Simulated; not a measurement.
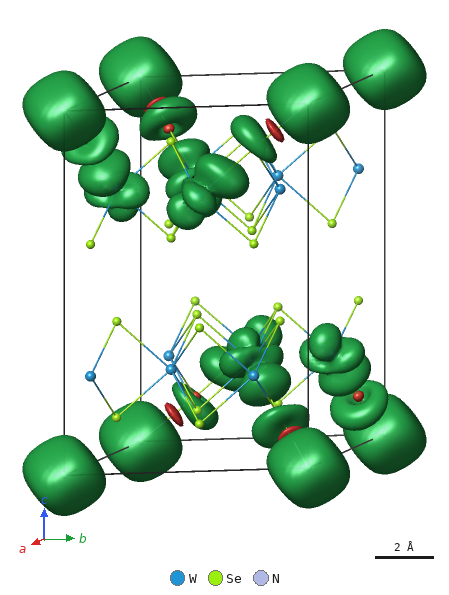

*W$_{14}$Se$_{28}$N (cell with a defect). Isosurfaces of the magnetisation density (up minus down) at +0.008 (green) and −0.008 e/Å³ (red), seen slightly off an axis. Sticks mark near contacts.*

Spin-polarised.

Method: DFT PBE+D3(BJ), scalar-relativistic, plane waves, PAW.

Core electrons are frozen (PAW), and the valence fields are smoothed inside the atomic spheres.

**Where is the spin, and how is it ordered?**

The largest spin moments sit on N: +1.6 μB in one cell of 43 atoms, with smaller moments on other sites: W (up to +0.09 μB): with much of the spin spread outside that site. The cell of the calculation (43 atoms) carries 3.0 μB of net spin moment.

Run time: the PBE+D3(BJ) relaxation behind this (43 atoms in its input) took 11 min of wall time on 4 threads of Arm Neoverse V1, with a peak memory of 5.9 GiB. The host was shared, so the time is rough. The program was a development build.
